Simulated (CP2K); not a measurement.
## HfN: 6 runs along one coordinate

System: HfN (Fm-3m, 2 atoms in the cell).
Method: Kohn-Sham DFT of a periodic cell, PBE, GTH-PBE with UZH-TZVP basis, no spin polarisation (CP2K 2026.2).

The 6 runs differ only in the geometry, by an even scaling of the cell at fixed fractional positions. The structure derives from an entry of the Crystallography Open Database.

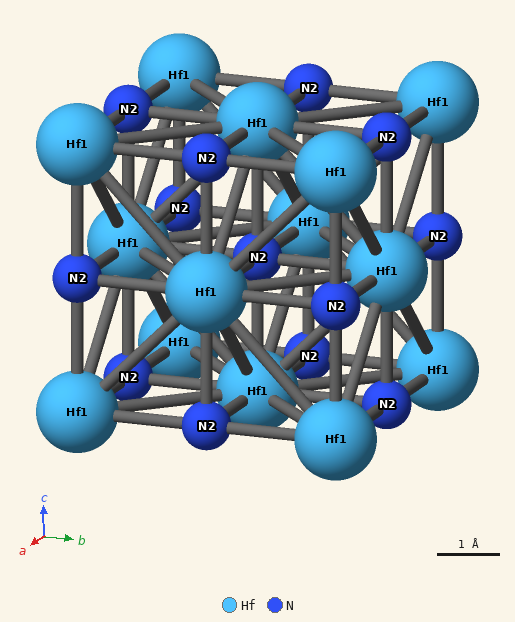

Figure 1. The structure of run 4 (ball-and-stick view of the cell 4 times as large as that of the calculation, set on its symmetry axes, seen slightly off an axis; atoms are numbered from 1 in the order of the input).

## Input of run 4
```
&GLOBAL
  PROJECT hfn_eos
  RUN_TYPE ENERGY_FORCE
  PRINT_LEVEL LOW
&END GLOBAL
&FORCE_EVAL
  METHOD QS
  STRESS_TENSOR ANALYTICAL
  &DFT
    BASIS_SET_FILE_NAME BASIS_MOLOPT_UZH
    POTENTIAL_FILE_NAME POTENTIAL_UZH
    WFN_RESTART_FILE_NAME previous-RESTART.kp
    &MGRID
      CUTOFF 450
      REL_CUTOFF 60
      NGRIDS 4
    &END MGRID
    &QS
      METHOD GPW
      EPS_DEFAULT 1.0E-10
    &END QS
    &KPOINTS
      SCHEME MONKHORST-PACK 10 10 10
      GAMMA_CENTERED T
      SYMMETRY T
      SYMMETRY_BACKEND SPGLIB
    &END KPOINTS
    &SCF
      SCF_GUESS RESTART
      EPS_SCF 1.0E-6
      MAX_SCF 100
      ADDED_MOS 13
      CHOLESKY OFF
      EPS_EIGVAL 1.0E-7
      &DIAGONALIZATION ON
        ALGORITHM STANDARD
      &END DIAGONALIZATION
      &MIXING ON
        METHOD BROYDEN_MIXING
        ALPHA 0.4
        BETA 1.5
        NBUFFER 8
      &END MIXING
      &SMEAR ON
        METHOD FERMI_DIRAC
        ELECTRONIC_TEMPERATURE 580.23
      &END SMEAR
    &END SCF
    &XC
      &XC_FUNCTIONAL PBE
      &END XC_FUNCTIONAL
    &END XC
    &PRINT
      &KPOINTS ON
      &END KPOINTS
      &MULLIKEN ON
      &END MULLIKEN
      &MO ON
        ENERGIES T
        OCCUPATION_NUMBERS T
        &EACH
          QS_SCF 0
        &END EACH
        ADD_LAST NUMERIC
      &END MO
    &END PRINT
  &END DFT
  &SUBSYS
    &CELL
      A 3.2115953250 0.0000000000 0.0000000000
      B 1.6057976626 2.7813231382 0.0000000000
      C 1.6057976626 0.9271077127 2.6222566022
      PERIODIC XYZ
    &END CELL
    &COORD
      SCALED
      Hf  0.0000000000 0.0000000000 0.0000000000
      N   0.5000000000 0.5000000000 0.5000000000
    &END COORD
    &KIND Hf
      BASIS_SET TZVP-MOLOPT-PBE-GTH-q12
      POTENTIAL GTH-PBE-q12
    &END KIND
    &KIND N
      BASIS_SET TZVP-MOLOPT-PBE-GTH-q5
      POTENTIAL GTH-PBE-q5
    &END KIND
    &PRINT
      &ATOMIC_COORDINATES ON
      &END ATOMIC_COORDINATES
      &CELL ON
      &END CELL
    &END PRINT
  &END SUBSYS
  &PRINT
    &FORCES ON
    &END FORCES
    &STRESS_TENSOR ON
    &END STRESS_TENSOR
  &END PRINT
&END FORCE_EVAL
```

Command:
```bash
OMP_NUM_THREADS=1 cp2k.psmp -i hfn_eos.inp -o hfn_eos.out
```

Lattice vectors (Å) and fractional positions of run 4:
```
   3.211595    0.000000    0.000000
   1.605798    2.781323    0.000000
   1.605798    0.927108    2.622257
Hf  0.000000  0.000000  0.000000
N   0.500000  0.500000  0.500000
```

Run 2 differs from it as follows:
```diff
-      A 3.2115953250 0.0000000000 0.0000000000
-      B 1.6057976626 2.7813231382 0.0000000000
-      C 1.6057976626 0.9271077127 2.6222566022
+      A 3.1473461082 0.0000000000 0.0000000000
+      B 1.5736730542 2.7256816843 0.0000000000
+      C 1.5736730542 0.9085605614 2.5697973364
```

## Results, with one run withheld

```tsv
run	volume per atom (Å³)	free energy per atom, from the lowest run given (meV)	pressure (GPa)
1	10.793	47.83	21.62
2	11.023	?	?
3	11.252	6.23	7.92
4	11.712	0.00	−3.19
5	11.941	8.02	−7.92
6	12.171	22.47	−12.19
```

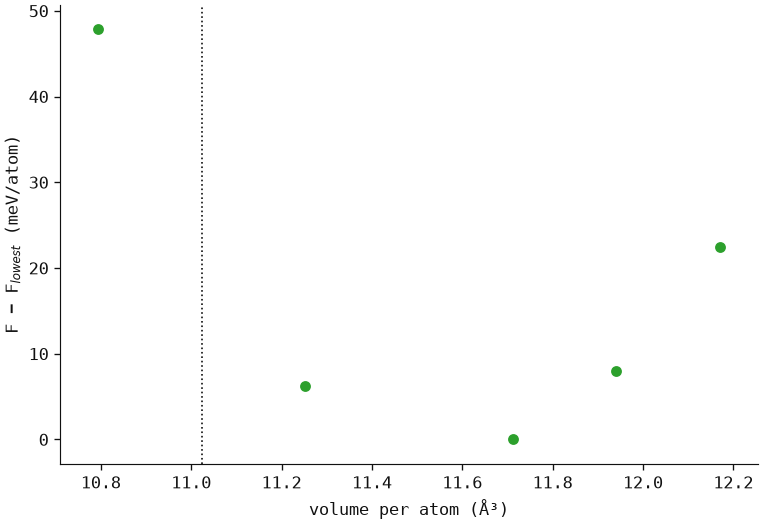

Figure 2. Free energy per atom of the runs given; the dotted line marks run 2.

Estimate the energy of run 2 from the others.

A cubic polynomial in V^(−2/3) (the Birch–Murnaghan form), fitted to the 5 runs given, misses them by at most 0.01 meV per atom. With x = V^(−2/3) − 0.19564 Å⁻², it reads F = −1.4107 + 171.12 x + 5.6957e+05 x² + 4.4805e+05 x³ (meV per atom). At run 2 it gives 22.08 meV per atom, and the run itself gives 22.14. The slope of the fit gives a pressure −dF/dV of 14.39 GPa there, and the run prints 14.40 GPa. The fit has its minimum at 11.569 Å³ per atom, where V d²F/dV² gives 268 GPa: the bulk modulus at this level, since symmetry fixes the shape and the positions.

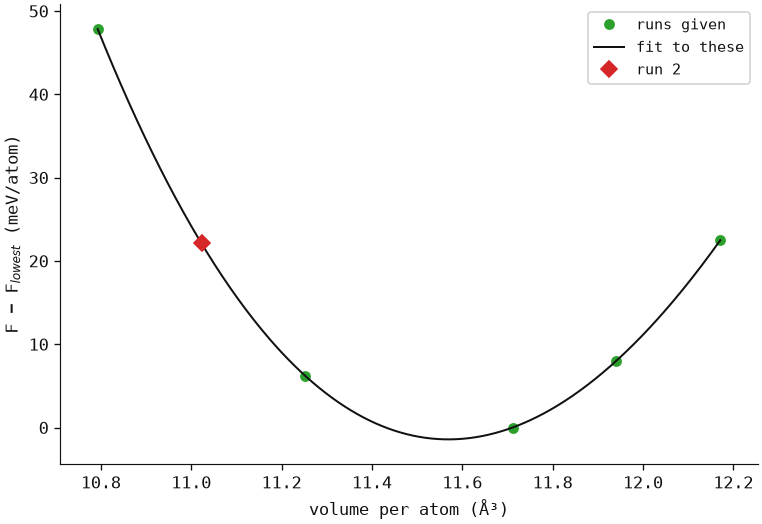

Figure 3. The fit and the withheld run.

## Some lines of the output (run 2)
```
[...]
 CELL| Volume [angstrom^3]:                                            22.045427
 CELL_REF| Volume [angstrom^3]:                                        22.045427
                        Smear method:                                FERMI_DIRAC
  Step     Update method      Time    Convergence         Total energy    Change
  Fermi energy:                                                 0.54867267160841
  Total energy:                                               -59.37467196767932
  Total energy (extrapolated to T->0):                        -59.37455501466510
 MO| E(Fermi):            0.548673 a.u.         14.930143 eV
 MO| Band gap:            0.256973 a.u.          6.992604 eV
 MO| Band gap:            0.290545 a.u.          7.906142 eV
 MO| Band gap:            0.285764 a.u.          7.776040 eV
 MO| Band gap:            0.249808 a.u.          6.797618 eV
```

Notes: Spin–orbit coupling is left out, which matters for Hf. The cell holds an odd number of electrons but the run has no spin polarisation.

Time and hardware: 6 timed runs behind this (PBE single point; inputs of 2 atoms) took 70 to 96 s of wall time each (median 90 s), on one thread of Arm Neoverse V1. The hosts were shared with other jobs.
